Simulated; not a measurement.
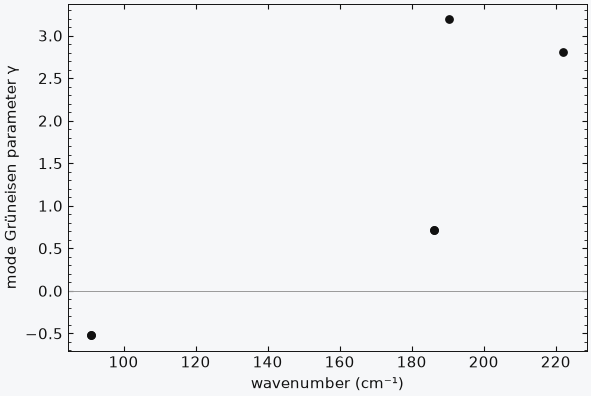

Plotted: mode Grüneisen parameters against frequency for Ti, space group Fm-3m (No. 225).

Starting cell:
```yaml
crystal:
  lattice:
    - [0.00000, 2.03184, 2.03184]
    - [2.03184, 0.00000, 2.03184]
    - [2.03184, 2.03184, 0.00000]
  atoms:
    - { symbol: Ti, position: [0.00000, 0.00000, 0.00000] }
```

Calculation: mode Grüneisen parameters, minus d ln(frequency) over d ln(volume), from cells at 0.98 and 1.02 times the rest volume with shape and atoms relaxed, modes matched by rank; plane waves with PAW datasets, Γ-centred k mesh. Level: PBEsol, no spin polarisation.

- wave cutoff: 420 eV
- k mesh: 20×20×20
- occupations: Fermi–Dirac
- smearing width: 0.15 eV
- phonon method: linear response
- q mesh: 2×2×2

**What range do the mode Grüneisen parameters cover, and does any mode soften under pressure?**

They run from −0.52 to 3.19; 2 of the 6 modes have negative values and soften under compression.

Keep in mind: metal sensitive to the k mesh.

Wall times: PBEsol single point (2 runs), 2.2 to 3.4 s each; PBEsol cell relaxation, 16 s; PBEsol phonon run (3 runs), 94 s to 1.9 min each. They ran on one thread of AMD EPYC 7R43 (Zen 3). The times give a sense of scale, and aren't a controlled comparison. The hosts were shared with other jobs. The program was a development build.
